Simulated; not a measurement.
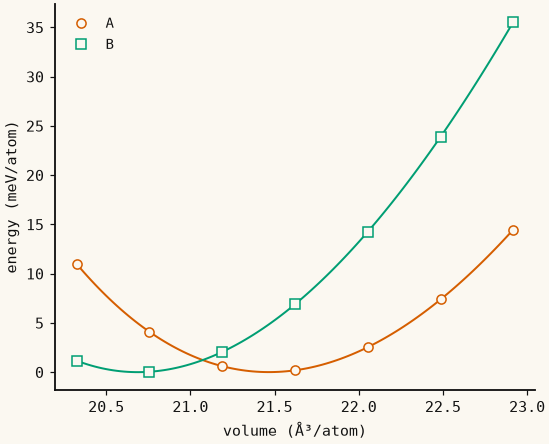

The figure compares two calculations of the energy against volume, each curve from its own zero. The first is for Mg₂Ge, space group Fm-3m (No. 225).

The cell holds 3 atoms.

Computed with an electronic-structure code: plane-wave DFT, no spin polarisation; energies at scaled volumes of the given cell, shape and fractions fixed, counted from the fit's minimum, third-order Birch-Murnaghan fit. Level: LDA.

```csv
setting,value
k mesh,7×7×7
occupations,Fermi–Dirac
smearing width,0.05 eV
potentials,built-in PAW
wave cutoff,420 eV
density cutoff,1680 eV
```

In the second, the level changes from LDA to PBEsol.

**Which of A and B is the second calculation, and what did the change do?**

A. The equilibrium volume rises from 20.69 to 21.47 Å³/atom (+3.8 %) and the bulk modulus falls from 56.6 to 52.8 GPa (−6.7 %).

V0 and the bulk modulus come from third-order Birch–Murnaghan fits.

Time and hardware: 16 timed runs behind this (inputs of 3 atoms) took 1.4 to 11 s of wall time each (median 1.6 s), on 2 threads of Arm Neoverse N1. The hosts were shared, and the program was a development build.
